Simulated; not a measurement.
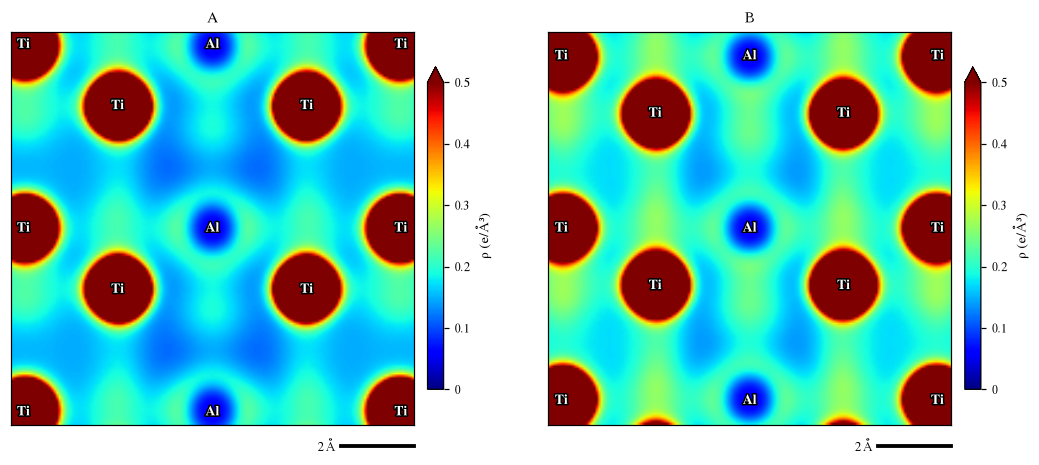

Ti3Al. The valence charge density (pseudo) of two cells that differ in size and shape, on the (110) plane of each (indices in the axes of the calculation cell), at one length scale and on one colour scale: A has 18.5 Å³ an atom and B 16.2.

Space group P-6m2; a point of a scan over the structure, not its minimum; a cell that goes back to a database of computed crystals (as listed there, or changed since), not necessarily the ambient phase; computed without spin polarisation; PAW files of the earlier set (soft_1).

The calculation used DFT PBE, scalar-relativistic, plane waves, PAW.

Core electrons are frozen (PAW), and the valence fields are smoothed inside the atomic spheres.

Question: What changes from the larger cell to the smaller?

Answer: From the larger cell to the smaller, one Ti–Ti contact goes from 3.06 to 2.99 Å, and the density at its midpoint from 0.16 to 0.18 e/Å³; Ti–Al goes from 3.06 to 3.00 Å, and the density at its midpoint from 0.16 to 0.18 e/Å³; the pressure goes from −7 to 6 GPa.

Of two timed runs behind this (PBE single point; inputs of 4 atoms), the shorter took 37 s of wall time and the longer 39 s, on 2 threads of Arm Neoverse N1. The hosts were shared with other jobs. The program was a development build.
